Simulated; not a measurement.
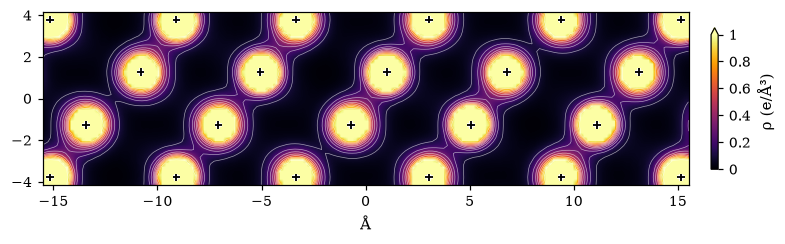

The valence pseudo-density on a plane through atoms (crosses mark nuclei in the plane).

Level of theory: DFT PBEsol, scalar-relativistic, plane waves, PAW.

Candidates:
A. Mo$_{2}$N, a = 2.87 Å, b = 2.87 Å, c = 14.78 Å, α = 90.00°, β = 90.00°, γ = 120.00°. Space group R-3m; a structure from a database of computed crystals, not necessarily the ambient phase; computed without spin polarisation.
B. GaFe$_{3}$, a = 3.67 Å, b = 3.67 Å, c = 3.67 Å, α = 90.00°, β = 90.00°, γ = 90.00°. Space group Pm-3m; changed on purpose from its base cell (volume × 1.06); computed pressure about −10 GPa in this cell; spin-polarised.
C. Bi$_{2}$Te$_{3}$, a = 4.38 Å, b = 4.38 Å, c = 30.32 Å, α = 90.00°, β = 90.00°, γ = 120.00°. Space group R-3m.

**Which system is this?**

Candidate C: Bi$_{2}$Te$_{3}$ on the (110) plane of the conventional cell, which holds Bi and Te. Bi–Te (3.06 Å): ρ is about 0.29 e/Å³ halfway. Bi–Te (3.23 Å): ρ is about 0.21 e/Å³ halfway.

Wall-clock times: PBEsol single point (4 atoms), 39 s; PBEsol cell relaxation (2 runs, 3 to 5 atoms), 3.6 to 5.8 min each. They ran on one thread of AMD EPYC 7R43 (Zen 3) or Arm Neoverse V1. Each time covers all that its run computed. The hosts were shared, and the program was a development build.
